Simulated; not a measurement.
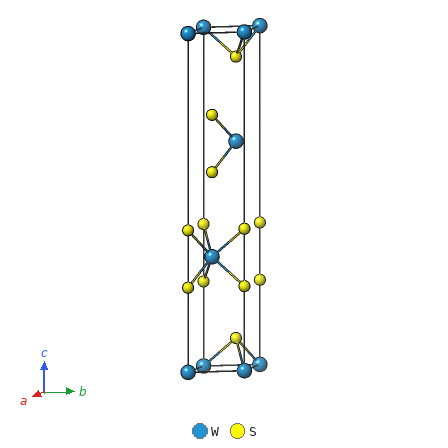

System: WS₂, space group R3m (No. 160). The picture shows the conventional cell.

Starting cell:
```cif
data_structure
_symmetry_space_group_name_H-M 'P 1'
_symmetry_Int_Tables_number 1
_cell_length_a 6.4274
_cell_length_b 6.4274
_cell_length_c 6.4274
_cell_angle_alpha 28.443
_cell_angle_beta 28.443
_cell_angle_gamma 28.443
_cell_volume 53.23
loop_
_atom_site_label
_atom_site_type_symbol
_atom_site_fract_x
_atom_site_fract_y
_atom_site_fract_z
_atom_site_occupancy
W1 W 0.00000 0.00000 0.00000 1
S1 S 0.58100 0.58100 0.58100 1
S2 S 0.75030 0.75030 0.75030 1
```

Calculation: plane-wave DFT, no spin polarisation; energies at scaled volumes of the given cell, shape and fractions fixed, counted from the fit's minimum, third-order Birch-Murnaghan fit. Level: LDA.

- k mesh: 10×10×10
- occupations: Fermi–Dirac
- smearing width: 0.05 eV
- potentials: built-in PAW
- wave cutoff: 420 eV
- density cutoff: 1680 eV

Describe the result: the energy and pressure against volume. The volume takes the values 16.68, 17.03, 17.39, 17.74, 18.10, 18.45, 18.81 Å³/atom.

A third-order Birch–Murnaghan fit gives V0 = 17.37 Å³/atom, B0 = 178 GPa and B′ = 4.4. The energy is 16.17 meV/atom at volume 16.68 Å³/atom and 57.56 meV/atom at 18.81 Å³/atom; the lowest computed point is at volume 17.39 Å³/atom (0.02 meV/atom). The pressure falls from 7.82 GPa at volume 16.68 Å³/atom to −11.90 GPa at 18.81 Å³/atom, and changes sign near 17.37 Å³/atom.

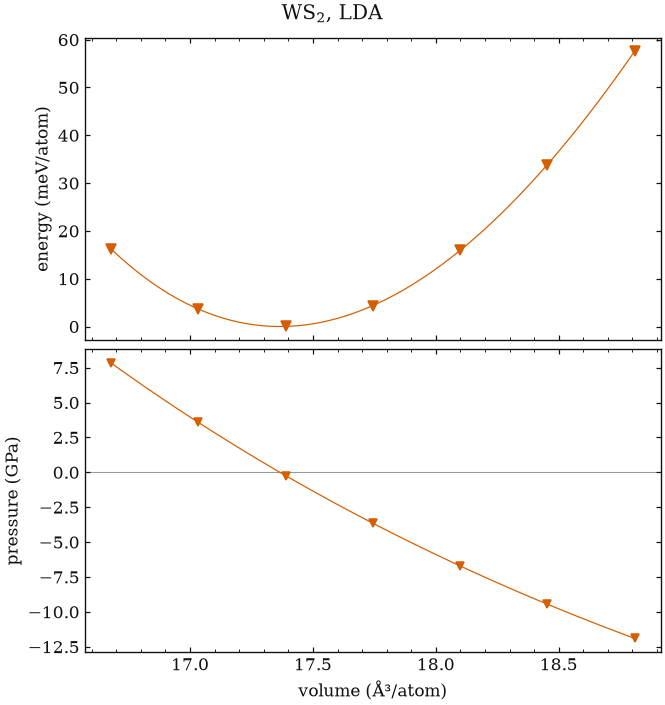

Caveats: the atomic fractions, and in a volume scan the shape, are frozen while scaling, which makes layered, chain and framework solids too stiff.

Timing: the LDA equation of state behind this (3 atoms in its input) took 36 s on 2 threads of Arm Neoverse V2. The host was shared, so the time is rough. The program was a development build.
